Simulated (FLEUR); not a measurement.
# Energy of NbC along an even scaling of the cell

System: NbC (Fm-3m, 2 atoms in the cell).
Method: Kohn-Sham DFT of a periodic cell, PBE, all-electron, no spin polarisation (FLEUR MaX-R8.1 (later development tree)).

The 7 runs differ only in the geometry, by an even scaling of the cell at fixed fractional positions. The structure derives from an entry of the Crystallography Open Database.

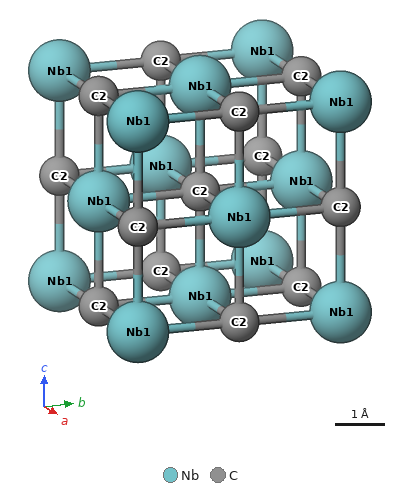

Figure 1. The structure of run 4 (ball-and-stick view of the cell 4 times as large as that of the calculation, set on its symmetry axes, seen slightly off an axis; atoms are numbered from 1 in the order of the input).

**Input of run 4**
```
<?xml version="1.0" encoding="UTF-8" standalone="no"?>
<fleurInput fleurInputVersion="0.39">
   <comment>
      NbC                                                                                                 
   </comment>
   <calculationSetup>
      <cutoffs Kmax="4.7" Gmax="14.6" GmaxXC="14.6" numbands="0"/>
      <scfLoop itmax="60" minDistance="0.00001" maxIterBroyd="15" imix="Anderson" alpha="0.05" precondParam="0.0" spinf="2.0" sdNocoIR="T"/>
      <coreElectrons ctail="T" frcor="F" kcrel="0" coretail_lmax="0"/>
      <xcFunctional name="pbe" relativisticCorrections="F"/>
      <magnetism jspins="1"/>
      <soc l_soc="F" theta="0.0" phi="0.0" spav="F"/>
      <expertModes spex="0" secvar="F"/>
      <geometryOptimization l_f="T" forcealpha="1.0" forcemix="BFGS" epsdisp="0.0005" epsforce="0.0002"/>
      <ldaU l_linMix="F" mixParam="0.05" spinf="1.0"/>
   </calculationSetup>
   <cell>
      <bzIntegration valenceElectrons="17.0" mode="hist" fermiSmearingEnergy="0.00183747">
         <kPointListSelection listName="default-1"/>
         <!-- k-points included here -->
         <xi:include xmlns:xi="http://www.w3.org/2001/XInclude" href="kpts.xml"> </xi:include>
      </bzIntegration>
      <!-- symmetry operations included here -->
      <xi:include xmlns:xi="http://www.w3.org/2001/XInclude" href="sym.xml"> </xi:include>
      <bulkLattice scale="1.0">
         <bravaisMatrix>
            <row-1>    0.0000000000000000     4.2226875117249296     4.2226875117249296</row-1>
            <row-2>    4.2226875117249296     0.0000000000000000     4.2226875117249296</row-2>
            <row-3>    4.2226875117249296     4.2226875117249296     0.0000000000000000</row-3>
         </bravaisMatrix>
      </bulkLattice>
   </cell>
   <atomSpecies>
      <species name="Niobium (Nb)" element="Nb" atomicNumber="41">
         <mtSphere radius="2.3" gridPoints="783" logIncrement="0.016"/>
         <atomicCutoffs lmax="9" lnonsphr="7"/>
         <electronConfig flipSpins="F">
            <coreConfig>(1s1/2) (2s1/2) (2p1/2) (2p3/2) (3s1/2) (3p1/2) (3p3/2) (3d3/2) (3d5/2)</coreConfig>
            <valenceConfig>(4s1/2) (4p1/2) (4p3/2) (5s1/2) (4d3/2) (4d5/2)</valenceConfig>
            <stateOccupation state="(5s1/2)" spinUp="0.500000" spinDown="0.500000"/>
            <stateOccupation state="(4d3/2)" spinUp="0.800000" spinDown="0.800000"/>
            <stateOccupation state="(4d5/2)" spinUp="1.200000" spinDown="1.200000"/>
         </electronConfig>
         <energyParameters s="5" p="5" d="4" f="4"/>
         <lo type="SCLO" l="0" n="4" eDeriv="0"/>
         <lo type="SCLO" l="1" n="4" eDeriv="0"/>
         <lo type="SCLO" l="1" n="4" eDeriv="1"/>
         <lo type="SCLO" l="2" n="4" eDeriv="2"/>
         <lo type="SCLO" l="3" n="4" eDeriv="2"/>
      </species>
      <species name="Carbon (C)" element="C" atomicNumber="6">
         <mtSphere radius="1.49" gridPoints="509" logIncrement="0.02"/>
         <atomicCutoffs lmax="8" lnonsphr="6"/>
         <electronConfig flipSpins="F">
            <coreConfig>(1s1/2)</coreConfig>
            <valenceConfig>(2s1/2) (2p1/2) (2p3/2)</valenceConfig>
            <stateOccupation state="(2p1/2)" spinUp="0.333333" spinDown="0.333333"/>
            <stateOccupation state="(2p3/2)" spinUp="0.666667" spinDown="0.666667"/>
         </electronConfig>
         <energyParameters s="2" p="2" d="3" f="4"/>
         <lo type="SCLO" l="0" n="2" eDeriv="2"/>
         <lo type="SCLO" l="1" n="2" eDeriv="2"/>
         <lo type="SCLO" l="2" n="3" eDeriv="2"/>
      </species>
   </atomSpecies>
   <atomGroups>
      <atomGroup species="Niobium (Nb)">
         <relPos label="                   1">.0000000000 .0000000000 .0000000000</relPos>
         <force calculate="T" relaxXYZ="TTT"/>
      </atomGroup>
      <atomGroup species="Carbon (C)">
         <relPos label="                   2">1.000/2.000 1.000/2.000 1.000/2.000</relPos>
         <force calculate="T" relaxXYZ="TTT"/>
      </atomGroup>
   </atomGroups>
   <output dos="F" band="F" slice="F">
      <checks vchk="F" cdinf="F"/>
      <bandDOS minEnergy="-.5*Htr" maxEnergy="0.5*Htr" sigma="0.015" storeEVData="T"/>
      <vacuumDOS vacdos="F" integ="F" star="F" nstars="0" locx1="0.0" locy1="0.0" locx2="0.0" locy2="0.0" nstm="0" tworkf="0.0"/>
      <unfoldingBand unfoldBand="F" supercellX="1" supercellY="1" supercellZ="1"/>
      <plotting iplot="0" polar="F">
         <plot TwoD="T" vec1="  1.0  0.0  0.0" vec2="  0.0  1.0  0.0" vec3="  0.0  0.0  1.0" zero="  0.0  0.0  0.0" file="plot"/>
      </plotting>
      <chargeDensitySlicing numkpt="0" minEigenval="0.0" maxEigenval="0.0" nnne="0" pallst="F"/>
      <specialOutput eonly="F"/>
      <moessbauerParams electricFieldGradient="T" isomerShift="T" coreHyperfine="T" valenceHyperfine="T"/>
      <magneticCircularDichroism mcd="F" energyLo="-10.0" energyUp="0.0"/>
   </output>
  <!-- We include the file relax.xml here to enable relaxations (see documentation) -->
  <xi:include xmlns:xi="http://www.w3.org/2001/XInclude" href="relax.xml"> <xi:fallback/> </xi:include>
</fleurInput>
```

Command:
```bash
inpgen -f crystal.txt -profile fastHighL; fleur_MPI
```

Lattice vectors (Å) and fractional positions of run 4:
```
   0.000000    2.234550    2.234550
   2.234550    0.000000    2.234550
   2.234550    2.234550    0.000000
Nb  0.000000  0.000000  0.000000
C   0.500000  0.500000  0.500000
```

Run 5 has the same physical settings and fractional positions; its lattice vectors (Å) are:
```
   0.000000    2.249349    2.249349
   2.249349    0.000000    2.249349
   2.249349    2.249349    0.000000
```

**Results, with one run withheld**

| run | volume per atom (Å³) | free energy per atom, from the lowest run given (meV) |
| --- | --- | --- |
| 1 | 10.488 | 57.17 |
| 2 | 10.711 | 27.71 |
| 3 | 10.934 | 9.00 |
| 4 | 11.158 | 0.00 |
| 5 | 11.381 | ? |
| 6 | 11.604 | 7.39 |
| 7 | 11.827 | 22.19 |

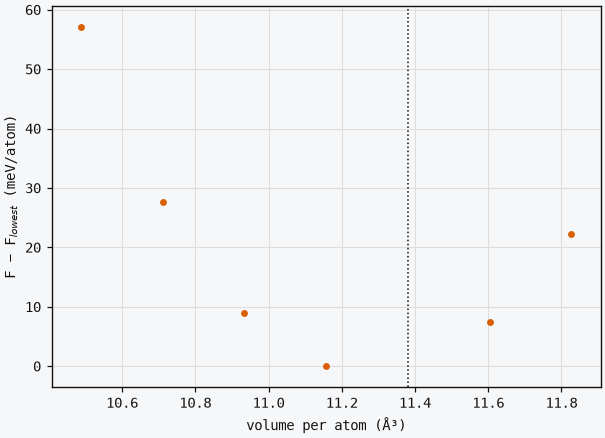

Figure 2. Free energy per atom of the runs given; the dotted line marks run 5.

Fit the runs given and predict run 5.

A cubic polynomial in V^(−2/3) (the Birch–Murnaghan form), fitted to the 6 runs given, misses them by at most 0.02 meV per atom. With x = V^(−2/3) − 0.20092 Å⁻², it reads F = 1.3263 + 2455.8 x + 6.0327e+05 x² + 2.7525e+05 x³ (meV per atom). At run 5 it gives −0.25 meV per atom, and the run itself gives −0.23. The fit has its minimum at 11.275 Å³ per atom, where V d²F/dV² gives 301 GPa: the bulk modulus at this level, since symmetry fixes the shape and the positions.

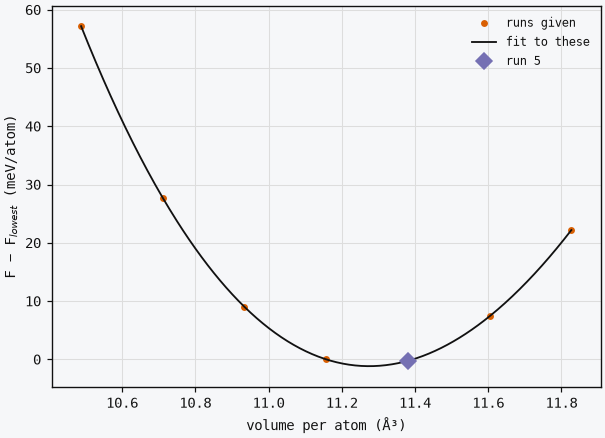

Figure 3. The fit and the withheld run.

**End of the output (run 5)**
```
[...]

 Iteration:    10   Distance:       0.05107321 me/bohr^3
Nuclear radius smaller than smallest radial mesh point for atom type 2 -- skipping its core isomer shift
Nuclear radius smaller than smallest radial mesh point for atom type 2 -- skipping its isomer shift

 Iteration:    11   Distance:       0.01194938 me/bohr^3
Nuclear radius smaller than smallest radial mesh point for atom type 2 -- skipping its core isomer shift
Nuclear radius smaller than smallest radial mesh point for atom type 2 -- skipping its isomer shift

 Iteration:    12   Distance:       0.00035713 me/bohr^3
Nuclear radius smaller than smallest radial mesh point for atom type 2 -- skipping its core isomer shift
Nuclear radius smaller than smallest radial mesh point for atom type 2 -- skipping its isomer shift

 Iteration:    13   Distance:       0.00034320 me/bohr^3
Nuclear radius smaller than smallest radial mesh point for atom type 2 -- skipping its core isomer shift
Nuclear radius smaller than smallest radial mesh point for atom type 2 -- skipping its isomer shift

 Iteration:    14   Distance:       0.00001351 me/bohr^3
Nuclear radius smaller than smallest radial mesh point for atom type 2 -- skipping its core isomer shift
Nuclear radius smaller than smallest radial mesh point for atom type 2 -- skipping its isomer shift

 Iteration:    15   Distance:       0.00001226 me/bohr^3
Nuclear radius smaller than smallest radial mesh point for atom type 2 -- skipping its core isomer shift
Nuclear radius smaller than smallest radial mesh point for atom type 2 -- skipping its isomer shift

 Iteration:    16   Distance:       0.00001069 me/bohr^3
Nuclear radius smaller than smallest radial mesh point for atom type 2 -- skipping its core isomer shift
Nuclear radius smaller than smallest radial mesh point for atom type 2 -- skipping its isomer shift

 Iteration:    17   Distance:       0.00000561 me/bohr^3

 ********************************************************************
 Run finished successfully
 Stop message:
   all done
 ********************************************************************
```

Wall-clock times with 2 atoms in the input: PBE equation of state (6 runs), 22 to 30 s each; PBE single point, 47 s. They ran on one thread of Arm Neoverse V1. The times give a sense of scale, and aren't a controlled comparison. The hosts were shared, so the times are rough.
